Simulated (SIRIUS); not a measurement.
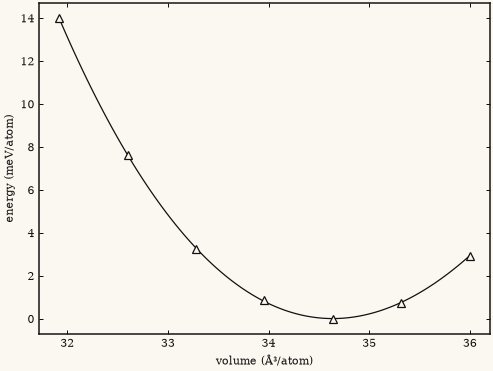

Plotted: energy against volume for K₂S, space group Fm-3m (No. 225).

Starting cell:
```cif
data_structure
_symmetry_space_group_name_H-M 'P 1'
_symmetry_Int_Tables_number 1
_cell_length_a 5.2424
_cell_length_b 5.2424
_cell_length_c 5.2424
_cell_angle_alpha 60.000
_cell_angle_beta 60.000
_cell_angle_gamma 60.000
_cell_volume 101.88
loop_
_atom_site_label
_atom_site_type_symbol
_atom_site_fract_x
_atom_site_fract_y
_atom_site_fract_z
_atom_site_occupancy
K1 K 0.25000 0.25000 0.25000 1
K2 K 0.75000 0.75000 0.75000 1
S1 S 0.00000 0.00000 0.00000 1
```

Computed with SIRIUS 7.12.0: all-electron LAPW DFT, no spin polarisation; energies at scaled volumes of the given cell, shape and fractions fixed, counted from the fit's minimum, third-order Birch-Murnaghan fit. Level: PBE.

- k mesh: 6×6×6
- occupations: Fermi–Dirac
- smearing width: 0.05 eV
- potentials: all electron FP LAPW
- program settings: basis apw+lo standard, gk cutoff 3.41 1/bohr, pw cutoff 20 1/bohr

This calculation gives: equilibrium volume 34.64 Å³/atom and bulk modulus 18.6 GPa.

Now K is replaced by Cu on all its sites, which gives Cu₂S in the same structure. The second calculation uses k mesh 8×8×8. What happens?

The equilibrium volume falls from 34.64 to 14.45 Å³/atom (−58 %) and the bulk modulus rises from 18.6 to 98.6 GPa (+430 %).

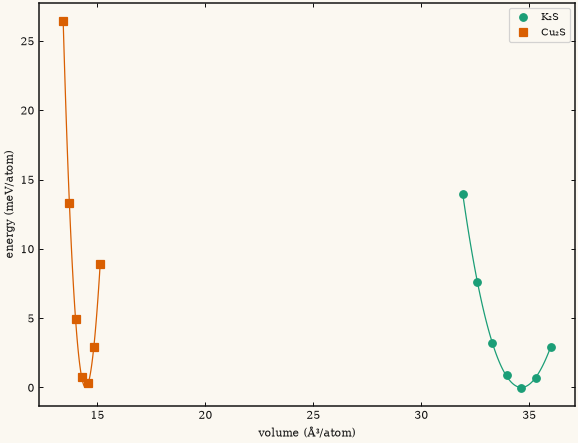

The two results together.

V0 and the bulk modulus come from third-order Birch–Murnaghan fits.

Time and hardware: of two timed runs behind this (PBE equation of state; inputs of 3 atoms), the shorter took 7.3 min of wall time and the longer 11 min, on one thread of Arm Neoverse V1 or Arm Neoverse V2. The hosts were shared with other jobs.
